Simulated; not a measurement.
## A series of single points on SnS$_{2}$

System: SnS$_{2}$ (P-3m1, 3 atoms in the cell).
Method: DFT PBE+D3(BJ), scalar-relativistic, plane waves, PAW, no spin polarisation.

The 5 runs differ only in the geometry, by a strain of the cell at fixed fractional positions. Against run 3, the strain is εzz = η. The structure derives from an entry of the Crystallography Open Database.

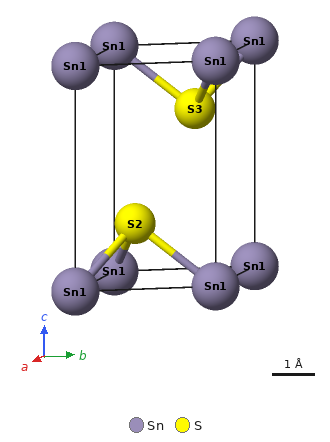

Figure 1. The structure of run 3 (ball-and-stick view of the cell of the calculation, seen slightly off an axis; atoms are numbered from 1 in the order of the input).

### Input of run 3
```yaml
crystal:
  lattice:
    - [3.4903513316, 0.0, 0.0]
    - [-1.7451756658, 3.0227329213, 0.0]
    - [0.0, 0.0, 5.494]
  atoms:
    - { symbol: Sn, position: [0.0, 0.0, 0.0] }
    - { symbol: S, position: [0.6666666667, 0.3333333333, 0.2639] }
    - { symbol: S, position: [0.3333333333, 0.6666666667, 0.7361] }
basis:
  ecutwfc: 420
kpoints:
  mp_grid: { grid: [9, 9, 6] }
hamiltonian:
  xc: pbe
  dispersion: d3bj
scf:
  occupations: { method: gaussian, width: 0.05 }
output:
  forces: true
  stress: true
  eigenvalues: true
```

Command:
```bash
dft run input.yaml --threads 1 --pin off --max-ram 1228MiB --backend cpu --events-out ev --progress --plain --runs-dir out
```

Run 4 differs from it as follows:
```diff
-    - [0.0, 0.0, 5.494]
+    - [0.0, 0.0, 5.57641]
```

### Results, with one run withheld

```tsv
run	strain parameter η (%)	free energy per atom, from the lowest run given (meV)	pressure (GPa)	gap on the mesh (eV)
1	−3.0000	88.43	18.59	1.20
2	−1.5000	58.26	16.25	1.26
3	0.0000	33.60	14.08	1.33
4	1.5000	?	?	?
5	3.0000	0.00	10.18	1.37
```

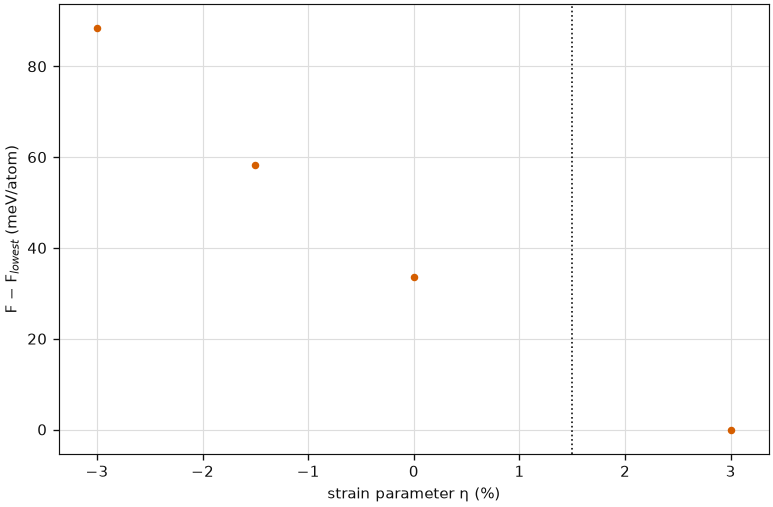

Figure 2. Free energy per atom of the runs given; the dotted line marks run 4.

Fit the runs given and predict run 4.

A quadratic polynomial in the coordinate, fitted to the 4 runs given, misses them by at most 0.06 meV per atom. With x = η + 0.3750, it reads F = 39.247 − 15.621 x + 1.1835 x² (meV per atom). At run 4 it gives 14.12 meV per atom, and the run itself gives 14.25. The fit has no minimum inside this range. The gap on the mesh lies between 1.20 eV (run 1) and 1.38 eV (run 4); run 4 has 1.38 eV. These are gaps of this functional on this mesh, which can miss the band edges; they aren't the measured gap.

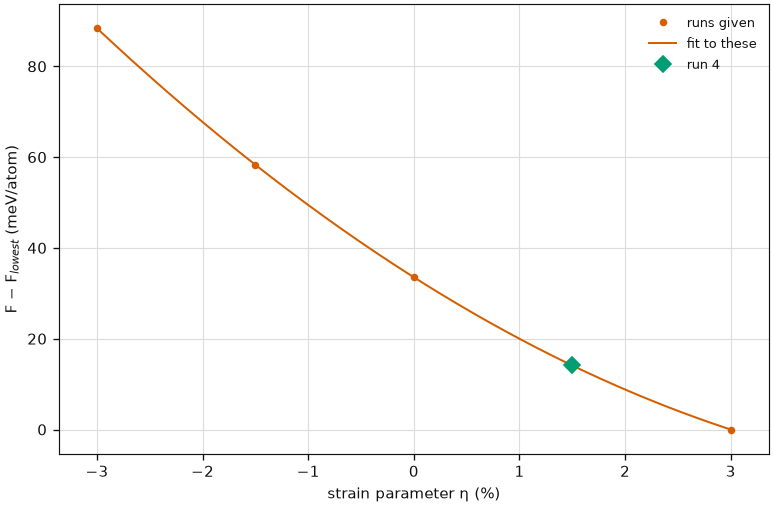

Figure 3. The fit and the withheld run.

### Output, shortened to warnings, some set-up lines, iterations and results (run 4)
```
Basis set: ecut = 420 eV, 1117 PW (Γ), exchange–correlation on 48×48×80 points (8 copies of the dense FFT grid, shifted against one another)
Symmetry: 12 space group operations
k-points: 62 of 486
Initial density: superposition of atomic densities (neutral atoms: chi_scale 0, normalization atom), corrected by the library's trained network
[...]
SCF iter   1: F=—  HF=-7830.138471 eV  |F-HF|=—  |Δ(HF+E_count)|=         —  Δρ=1.40e-3  dr2=1.81e-3  ethr=1.77e-3  ⟨swp⟩=6.2  Hψ=6212  notcnv=0
SCF iter   2: F=—  HF=-7830.136615 eV  |F-HF|=—  |Δ(HF+E_count)|=   1.86e-3  Δρ=8.23e-4  dr2=4.49e-4  ethr=6.94e-6  ⟨swp⟩=2.3  Hψ=2301  notcnv=0
SCF iter   3: F=—  HF=-7830.136684 eV  |F-HF|=—  |Δ(HF+E_count)|=   6.91e-5  Δρ=3.17e-4  dr2=4.22e-5  ethr=1.73e-6  ⟨swp⟩=2.0  Hψ=1860  notcnv=0
SCF iter   4: F=—  HF=-7830.136616 eV  |F-HF|=—  |Δ(HF+E_count)|=   6.76e-5  Δρ=1.43e-4  dr2=8.12e-6  ethr=1.62e-7  ⟨swp⟩=2.5  Hψ=1521  notcnv=0
SCF iter   5: F=—  HF=-7830.136621 eV  |F-HF|=—  |Δ(HF+E_count)|=   5.21e-6  Δρ=1.41e-5  dr2=1.23e-7  ethr=3.12e-8  ⟨swp⟩=2.0  Hψ=1830  notcnv=0
SCF iter   6: F=-7830.136622 eV  HF=-7830.136622 eV  |F-HF|=1.36e-8  |Δ(HF+E_count)|=   2.84e-7  Δρ=3.50e-6  dr2=9.59e-9  ethr=3.85e-10  ⟨swp⟩=6.1  Hψ=4769  notcnv=0
SCF 1 converged in 6 iterations: F = -7830.136622 eV  dr2 = 9.59e-9
SCF converged after 6 iterations
Free energy (F): -7830.136622 eV
Harris-Foulkes:  -7830.136622 eV  (|F-HF|=1.36e-8)
Internal energy: -7830.136622 eV  (E = F + TS)
E sigma→0 (E₀):  -7830.136622 eV
Fermi energy:    9.376872 eV
--- Per-component energies (eV) ---
  E_band       = -71.746567
  E_kinetic    = 407.247939
  E_local      = -1393.889306  (includes V_loc(G=0)·N_el)
  E_nonlocal   = 27.768044
  E_hartree    = 767.747033
  E_xc         = -577.392178
  E_vxc        = -272.427212  (∫ρ·V_xc dr)
  E_paw        = -5344.042401  (= ΣΔE_a)
  E_vpaw       = -375.940093  (= ΣTr[D̂ρ^β])
  E_aug_tail   = 0.000003  (compensation charges beyond the density's cutoff)
  E_ewald      = -1716.433601
  E_disp       = -1.142154  (pairwise vdW)
  E_smearing   = -0.000000  (= −TS)
  E_closure    = -0.000000  (closes the sum)
  Σ components = -7830.136622   (vs F -7830.136622, Δ=0.00e0)
--- Forces (eV/Å), atoms counted from 1 ---
  atom   1  Sn     0.00000000     0.00000000     0.00000000
  atom   2  S      0.00000000    -0.00000000     0.73826032
  atom   3  S      0.00000000     0.00000000    -0.73826032
  max |Σ_I F_I| component: 3.70e-17 eV/Å
--- Stress (GPa, compression-positive) ---
       13.447064      -0.000000       0.000000
       -0.000000      13.447064       0.000000
        0.000000       0.000000       9.268027
  P = ⅓ Tr σ = 12.0541 GPa (120.541 kbar)
```

Run times: 5 timed runs behind this (PBE+D3(BJ) single point; inputs of 3 atoms) took 3.4 to 4.8 s of wall time each (median 4.1 s), on one thread (processor not recorded). The program was a development build.
